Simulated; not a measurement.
**Hf4S8F (cell charge −1, with a compensating background) (cell with a defect): density, localisation and related maps**

```
CELL_PARAMETERS angstrom
1.80293 -3.12277 5.77039
1.80293 -3.12277 -5.77039
3.60586 6.24554 0.00000
ATOMIC_POSITIONS crystal
Hf 0.49416 0.49302 0.49957
Hf 0.00455 0.00348 0.49952
Hf 0.44509 0.56192 0.00893
Hf 0.05351 0.93483 0.99024
S 0.04281 0.26117 0.30590
S 0.55165 0.82657 0.38020
S 0.01143 0.23707 0.83485
S 0.59588 0.82149 0.83484
S 0.48720 0.25961 0.16414
S 0.90267 0.67506 0.16418
S 0.45585 0.23535 0.69320
S 0.94708 0.67000 0.61903
F 0.24940 0.74847 0.99973
```

All numbers below come from an electronic-structure code, DFT PBE+D3(BJ), scalar-relativistic, plane waves, PAW.

The density is the valence pseudo-density of a PAW calculation; it isn't the true density close to the nuclei.

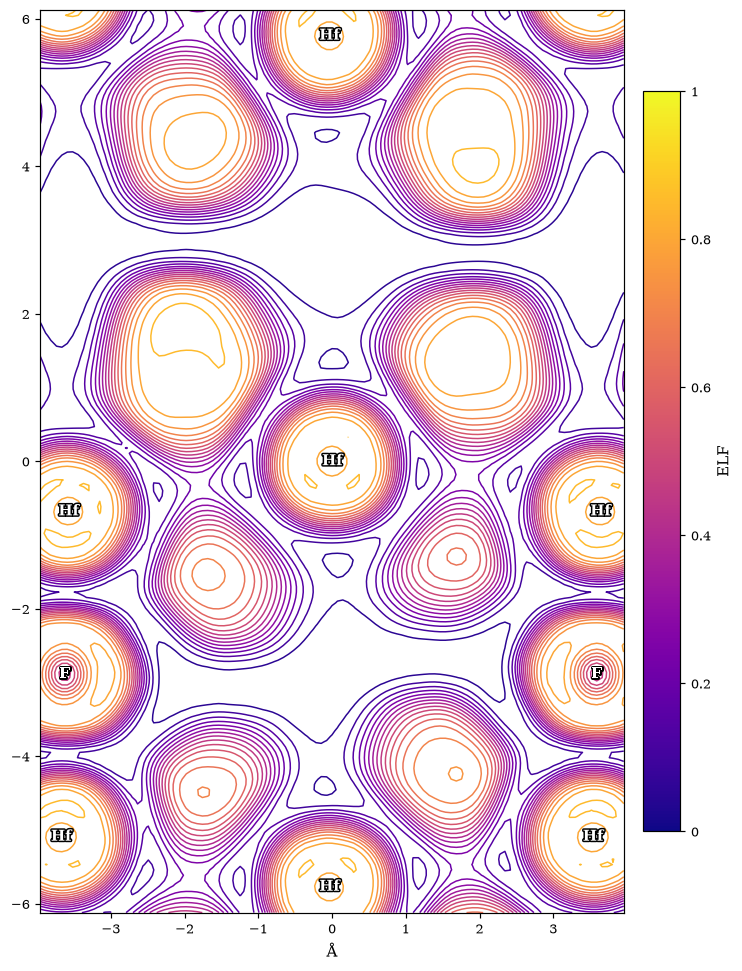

Figure 1. ELF on the (110) plane of the calculation cell.

Read the bonding off the picture.

Answer.
- Atoms in the plane: Hf and F.
- Atoms just off the plane (S, 0.8 Å away) can leave unmarked features too.
- Hf–F (2.21 Å): the ELF peaks at about 0.80 in the valence shell of F, 0.6 Å from its nucleus, and drops to about 0.10 between the two atoms (no shared electron pair shows on this line).
- The features right at Hf lie inside the PAW spheres, where the map follows smoothed inner orbitals and isn't to be read closely.

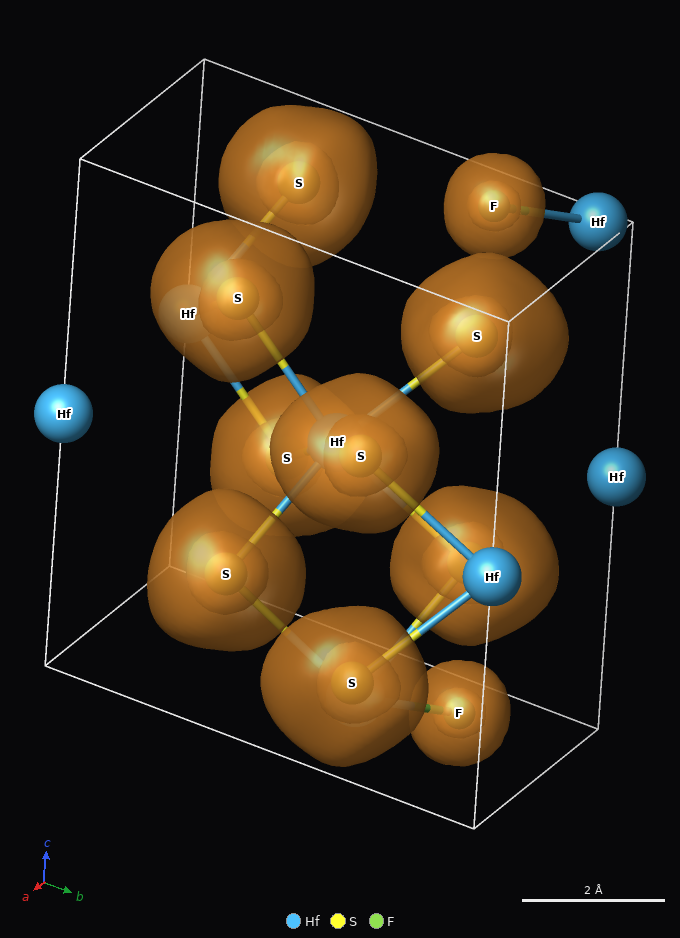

Figure 2. Isosurface of the ELF at 0.75 (orange), seen slightly off an axis. Only the valence region is drawn (cores and ρ < 0.01 e/Å³ removed). Sticks mark near contacts.

What do the ELF domains correspond to?

Answer. At this value the surface marks out one region wrapped around F (its valence shell) and eight regions wrapped around S (the valence shell of each), counted in one cell of 13 atoms. Any copies at cell faces, edges or corners count once. Profiles from the grid: Hf–S (2.45 Å): the ELF peaks at about 0.90 in the valence shell of S, 0.8 Å from its nucleus, and is about 0.45 at the midpoint.

Metal or insulator at this level of theory?

Answer. It is gapped, with a Kohn–Sham gap of 1.5 eV at the computed k-points (the band edges may lie off the mesh, which would make the gap smaller).

Time and hardware: the PBE+D3(BJ) relaxation behind this (13 atoms in its input) took 98 s of wall time on 4 threads of Arm Neoverse V2, with a peak memory of 0.98 GiB. Launch command: `dft run input.yaml --threads 4 --pin off --max-ram 10240MiB --backend cpu --events-out ev --progress --plain --runs-dir out`. The host was shared with other jobs. The program was a development build.
